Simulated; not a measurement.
SiO2: geometry relaxation (part 2 of 2)

SiO2 (12 atoms in the cell); DFT r2SCAN, scalar-relativistic, plane waves, PAW, no spin polarisation; cutoff 500 eV, 6×6×6 k-mesh, Gaussian smearing of 0.02 eV. The structure derives from a Materials Project entry. It belongs to a series of runs on one base structure; here: shear of c along a, cell held, atoms relaxed: +1.5 %.

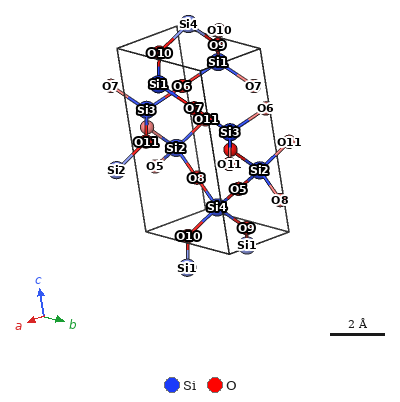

The geometry at step 3 of the log (ball-and-stick view of the reduced cell, seen slightly off an axis; neighbours outside the cell are drawn fainter; atoms are numbered from 1 in the order of the input).

Output, continued:
```
--- Stress (GPa, compression-positive) ---
        0.142426      -0.378865      -1.161325
       -0.378863      -0.306802      -0.031308
       -1.161323      -0.031307       0.262049
  P = ⅓ Tr σ = 0.0326 GPa (0.326 kbar)
--- Band table (eV; the first three rows and the last of 112) ---
  k-point 0: bands = ["-19.0477", "-18.1268", "-18.1003", "-17.0862", "-17.0413", "-16.9264", "-16.8980", "-16.8856", "-8.3278", "-6.5107", "-5.5686", "-4.6398", "-4.4830", "-4.0717", "-3.8425", "-3.6126", "-1.8475", "-1.3134", "-1.3093", "-1.2797", "-1.0734", "-0.8503", "-0.7654", "-0.4475", "-0.4109", "-0.2734", "0.1598", "0.5805", "0.7049", "0.9111", "1.3058", "1.3464", "7.7456", "10.4851", "10.6140", "10.8018", "10.9044", "12.1126", "12.4257", "12.7564", "13.6146", "14.0593", "14.2227", "14.6171"]
  k-point 1: bands = ["-18.9558", "-18.2353", "-17.9677", "-17.1627", "-17.0512", "-16.9497", "-16.9347", "-16.9174", "-8.0878", "-6.6369", "-5.6679", "-4.5618", "-4.3129", "-4.0565", "-3.9516", "-3.6471", "-1.8787", "-1.6539", "-1.2582", "-1.2364", "-0.9293", "-0.7434", "-0.6376", "-0.5110", "-0.4386", "-0.3676", "0.2940", "0.5517", "0.6309", "0.9248", "1.1964", "1.2646", "8.2019", "10.7317", "10.8254", "10.9557", "11.2464", "12.0259", "12.3907", "12.9381", "13.0794", "13.5080", "13.7469", "14.2919"]
  k-point 2: bands = ["-18.7194", "-18.2776", "-17.9117", "-17.4293", "-17.0601", "-16.9890", "-16.9632", "-16.9425", "-7.6029", "-6.7255", "-5.8607", "-4.6197", "-4.3582", "-3.9673", "-3.8396", "-3.6539", "-1.9253", "-1.8544", "-1.3582", "-1.1616", "-1.0755", "-0.8616", "-0.5893", "-0.4922", "-0.3675", "0.0403", "0.2529", "0.4416", "0.6343", "0.9405", "1.0670", "1.0847", "9.2896", "11.1336", "11.2828", "11.5223", "11.6887", "11.9069", "12.3541", "12.4835", "12.6616", "13.0410", "13.7213", "14.0988"]
  k-point 111: bands = ["-18.5615", "-18.1333", "-18.1158", "-17.5440", "-17.0704", "-16.9991", "-16.9928", "-16.9322", "-7.4485", "-6.3175", "-6.2606", "-4.6862", "-4.5379", "-3.9213", "-3.6565", "-3.6410", "-1.9514", "-1.8172", "-1.6862", "-1.1073", "-1.0182", "-0.8938", "-0.5862", "-0.4325", "-0.2807", "0.0370", "0.2538", "0.3983", "0.7414", "0.7933", "1.0371", "1.0856", "10.2933", "10.8250", "11.1807", "11.7769", "11.9078", "12.1686", "12.2821", "12.3686", "12.5395", "13.5881", "13.6262", "14.0335"]
--- Relaxed structure (5 steps of the walk, 5 accepted, 0 SCFs on fresh bases) ---
  F+E_penalty+E_count = -7120.20133403 eV   max|allowed force component| = 3.125e-3 eV/Å
  atoms:
    - { symbol: Si, position: [0.5639619827851512, 0.5630382184054676, 0.9371967472916679] }
    - { symbol: Si, position: [0.314624249599745, 0.31142654599305303, 0.6842821756447134] }
    - { symbol: Si, position: [0.6860380172148488, 0.6869617815945327, 0.31280325270833187] }
    - { symbol: Si, position: [0.9353757504002547, 0.9385734540069468, 0.5657178243552867] }
    - { symbol: O, position: [0.625, 0.12500000000000006, 0.625] }
    - { symbol: O, position: [0.6250000000000002, 0.6250000000000001, 0.12499999999999989] }
    - { symbol: O, position: [0.6250000000000001, 0.6250000000000001, 0.625] }
    - { symbol: O, position: [0.125, 0.625, 0.625] }
    - { symbol: O, position: [0.18426708698773486, 0.8172517665690644, 0.18854788646945198] }
    - { symbol: O, position: [0.8120747114163588, 0.18722308935979692, 0.8155191669149665] }
    - { symbol: O, position: [0.43792528858364116, 0.06277691064020308, 0.4344808330850335] }
    - { symbol: O, position: [0.06573291301226503, 0.4327482334309356, 0.06145211353054808] }
```

Trajectory as extended XYZ (Å, eV, eV/Å), 5 frames, from step=1 to step=5:
```
12
Lattice="0.0000 4.7168 7.3656 2.3572 0.0000 7.3656 2.3572 4.7496 0.0512" Properties=species:S:1:pos:R:3:forces:R:3 step=1 energy=-7120.19301
Si    3.5358    7.1059    8.3439   -0.1852   0.3539   0.2838
Si    2.3572    4.7393    4.6483   -0.3280  -0.2036  -0.1100
Si    2.3572    4.7271   10.1342    0.1852  -0.3539  -0.2838
Si    3.5358    7.0937   13.8298    0.3280   0.2036   0.1100
O     1.7679    5.9165    5.5562    0.0000   0.0000   0.0000
O     1.7679    3.5417    9.2134    0.0000   0.0000   0.0000
O     2.9465    5.9165    9.2390    0.0000   0.0000   0.0000
O     2.9465    3.5581    5.5562    0.0000   0.0000   0.0000
O     2.3572    1.7628    7.3751    0.1320  -0.1323  -0.0568
O     2.3572    7.7035    7.4073   -0.1921  -0.1164  -0.1463
O     1.1786    4.1294    3.7051    0.1921   0.1164   0.1463
O     1.1786    0.6038    3.6861   -0.1320   0.1323   0.0568
12
Lattice="0.0000 4.7168 7.3656 2.3572 0.0000 7.3656 2.3572 4.7496 0.0512" Properties=species:S:1:pos:R:3:forces:R:3 step=2 energy=-7120.19815
Si    3.5343    7.1089    8.3458   -0.1008   0.2141   0.1694
Si    2.3540    4.7373    4.6476   -0.1936  -0.1279  -0.0677
Si    2.3587    4.7241   10.1323    0.1008  -0.2141  -0.1694
Si    3.5390    7.0957   13.8304    0.1936   0.1279   0.0677
O     1.7679    5.9165    5.5562    0.0000   0.0000   0.0000
O     1.7679    3.5417    9.2134    0.0000   0.0000   0.0000
O     2.9465    5.9165    9.2390    0.0000   0.0000   0.0000
O     2.9465    3.5581    5.5562    0.0000   0.0000   0.0000
O     2.3596    1.7649    7.3771    0.0768  -0.0883  -0.0227
O     2.3570    7.7051    7.4068   -0.1130  -0.0824  -0.0878
O     1.1788    4.1278    3.7056    0.1130   0.0824   0.0878
O     1.1762    0.6017    3.6841   -0.0768   0.0883   0.0227
12
Lattice="0.0000 4.7168 7.3656 2.3572 0.0000 7.3656 2.3572 4.7496 0.0512" Properties=species:S:1:pos:R:3:forces:R:3 step=3 energy=-7120.20130
Si    3.5353    7.1118    8.3490   -0.0078  -0.0007   0.0030
Si    2.3482    4.7345    4.6463    0.0035   0.0008  -0.0028
Si    2.3577    4.7212   10.1290    0.0078   0.0007  -0.0030
Si    3.5448    7.0985   13.8317   -0.0035  -0.0008   0.0028
O     1.7679    5.9165    5.5562    0.0000   0.0000   0.0000
O     1.7679    3.5417    9.2134    0.0000   0.0000   0.0000
O     2.9465    5.9165    9.2390    0.0000   0.0000   0.0000
O     2.9465    3.5581    5.5562    0.0000   0.0000   0.0000
O     2.3682    1.7646    7.3849    0.0096   0.0003  -0.0047
O     2.3609    7.7037    7.4039    0.0077   0.0001  -0.0004
O     1.1749    4.1293    3.7085   -0.0077  -0.0001   0.0004
O     1.1676    0.6020    3.6764   -0.0096  -0.0003   0.0047
12
Lattice="0.0000 4.7168 7.3656 2.3572 0.0000 7.3656 2.3572 4.7496 0.0512" Properties=species:S:1:pos:R:3:forces:R:3 step=4 energy=-7120.20130
Si    3.5353    7.1118    8.3490   -0.0076  -0.0010   0.0031
Si    2.3482    4.7345    4.6463    0.0036   0.0009  -0.0026
Si    2.3577    4.7212   10.1290    0.0076   0.0010  -0.0031
Si    3.5448    7.0985   13.8317   -0.0036  -0.0009   0.0026
O     1.7679    5.9165    5.5562    0.0000   0.0000   0.0000
O     1.7679    3.5417    9.2134    0.0000   0.0000   0.0000
O     2.9465    5.9165    9.2390    0.0000   0.0000   0.0000
O     2.9465    3.5581    5.5562    0.0000   0.0000   0.0000
O     2.3682    1.7646    7.3849    0.0095   0.0005  -0.0045
O     2.3609    7.7037    7.4039    0.0078   0.0004  -0.0004
O     1.1749    4.1293    3.7085   -0.0078  -0.0004   0.0004
O     1.1676    0.6020    3.6764   -0.0095  -0.0005   0.0045
12
Lattice="0.0000 4.7168 7.3656 2.3572 0.0000 7.3656 2.3572 4.7496 0.0512" Properties=species:S:1:pos:R:3:forces:R:3 step=5 energy=-7120.20133
Si    3.5363    7.1114    8.3490   -0.0029  -0.0001  -0.0001
Si    2.3471    4.7341    4.6463    0.0031   0.0000   0.0002
Si    2.3566    4.7216   10.1290    0.0029   0.0001   0.0001
Si    3.5459    7.0989   13.8317   -0.0031   0.0000  -0.0002
O     1.7679    5.9165    5.5562    0.0000   0.0000   0.0000
O     1.7679    3.5417    9.2134    0.0000   0.0000   0.0000
O     2.9465    5.9165    9.2390    0.0000   0.0000   0.0000
O     2.9465    3.5581    5.5562    0.0000   0.0000   0.0000
O     2.3709    1.7647    7.3864    0.0016   0.0001  -0.0004
O     2.3637    7.7038    7.4022    0.0024   0.0001   0.0006
O     1.1721    4.1292    3.7102   -0.0024  -0.0001  -0.0006
O     1.1649    0.6019    3.6748   -0.0016  -0.0001   0.0004
```

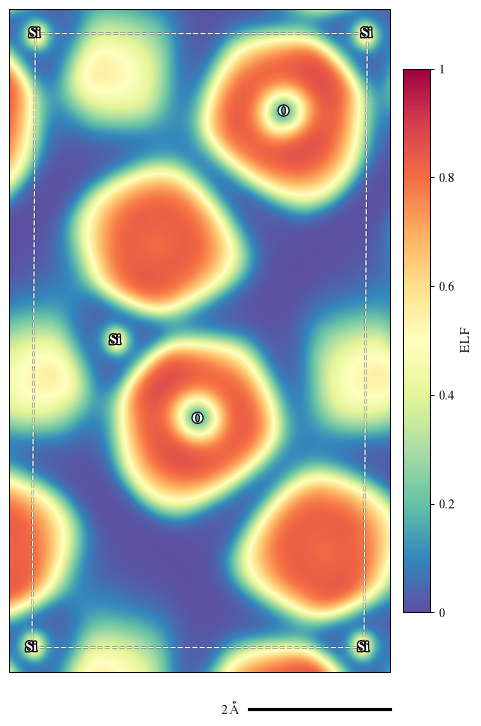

ELF on the (011) plane of the conventional cell. Si–O (1.62 Å): the ELF peaks at about 0.85 between the atoms (a shared but strongly polarised pair). The fields are those of the smooth PAW valence density.

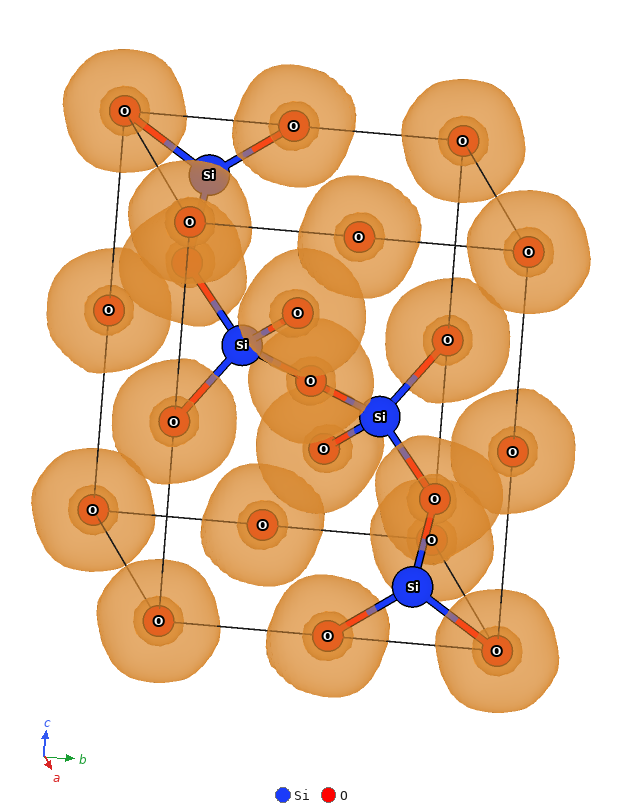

Isosurface of the electron localisation function at 0.7 (orange), seen at an oblique angle. Core shells and regions of very low density are left out. Sticks mark near contacts. The outline is the cell set on symmetry axes.

This output came from the following input.

The input:
```yaml
crystal:
  lattice:
    - [0.0, 4.7167919478, 7.3656044906]
    - [2.3571954337, 0.0, 7.3656044906]
    - [2.3571954337, 4.749587699, 0.0512128869]
  atoms:
    - { symbol: Si, position: [0.5631505054, 0.5631505054, 0.9368494946] }
    - { symbol: Si, position: [0.3131505054, 0.3131505054, 0.6868494946] }
    - { symbol: Si, position: [0.6868494946, 0.6868494946, 0.3131505054] }
    - { symbol: Si, position: [0.9368494946, 0.9368494946, 0.5631505054] }
    - { symbol: O, position: [0.625, 0.125, 0.625] }
    - { symbol: O, position: [0.625, 0.625, 0.125] }
    - { symbol: O, position: [0.625, 0.625, 0.625] }
    - { symbol: O, position: [0.125, 0.625, 0.625] }
    - { symbol: O, position: [0.186221437, 0.813778563, 0.186221437] }
    - { symbol: O, position: [0.813778563, 0.186221437, 0.813778563] }
    - { symbol: O, position: [0.436221437, 0.063778563, 0.436221437] }
    - { symbol: O, position: [0.063778563, 0.436221437, 0.063778563] }
basis:
  ecutwfc: 500
kpoints:
  mp_grid: { grid: [6, 6, 6] }
hamiltonian:
  xc: r2scan
scf:
  occupations: { method: gaussian, width: 0.02 }
output:
  forces: true
  stress: true
  eigenvalues: true
  write_density: true
  write_potential: true
  elf: true
  volumetric_format: npy
relax:
  adjacent_minimum: "off"
  f_tol: 0.008
  max_steps: 40
```

Launched with:
```bash
dft run input.yaml --threads 2 --pin off --max-ram 5120MiB --backend cpu --events-out ev --progress --plain --runs-dir out
```

Summary:

```csv
quantity,value
outcome,converged
space group (tolerance 0.01 Å),P-1 (2)
electrons treated,64
free energy,−7120.2013 eV
Fermi energy,4.546 eV
gap on the k-point mesh,6.40 eV
pressure,0.03 GPa
final volume,163.79 Å³
largest force (length of the vector) at the end,0.003 eV/Å
final cell,"a = 8.746 Å, b = 7.734 Å, c = 5.303 Å, α = 81.68°, β = 60.58°, γ = 36.67°"
hardware,"2 threads of Arm Neoverse V1, 24 GiB of memory available, shared host"
wall time,5.5 min (CPU time 11 min)
peak memory,1.8 GiB
```

Notes:

Warnings of the run: the SCF threshold is looser than advised for the printed stress.
